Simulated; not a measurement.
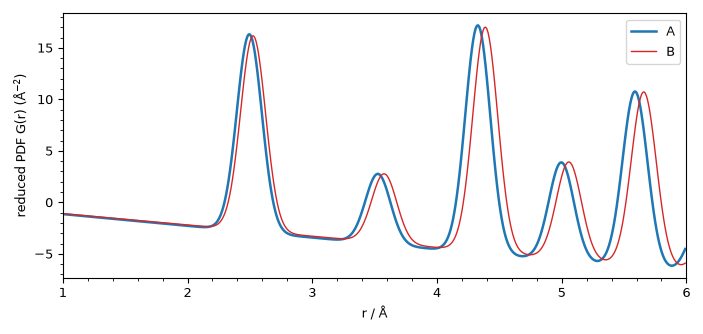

Computed X-ray G(r), with each pair weighted by the product of the atomic numbers (X-ray weights at Q = 0) and a uniform peak width σ = 0.10 Å. There is no Q-range truncation. Both curves are of Ni in space group Fm-3m, for two cells of different size. A: the input geometry of an electronic-structure calculation (not necessarily at equilibrium); B: the input geometry of an electronic-structure calculation (not necessarily at equilibrium).

**How does the volume of B compare with that of A?**

Cell B is larger: the volume of B is 4.0 % above that of A (11.04 and 11.48 Å³ per atom), a mean linear change of 1.3 %. The shortest distance is 2.499 Å in A and 2.532 Å in B.

**Give both cells.**

Cell A: a = 3.534 Å, b = 3.534 Å, c = 3.534 Å, α = 90.00°, β = 90.00°, γ = 90.00°
Cell B: a = 3.581 Å, b = 3.581 Å, c = 3.581 Å, α = 90.00°, β = 90.00°, γ = 90.00°

Of two timed runs behind this, the shorter took 3.5 s of wall time and the longer 16 s, on 2 threads (processor not recorded). The program was a development build.
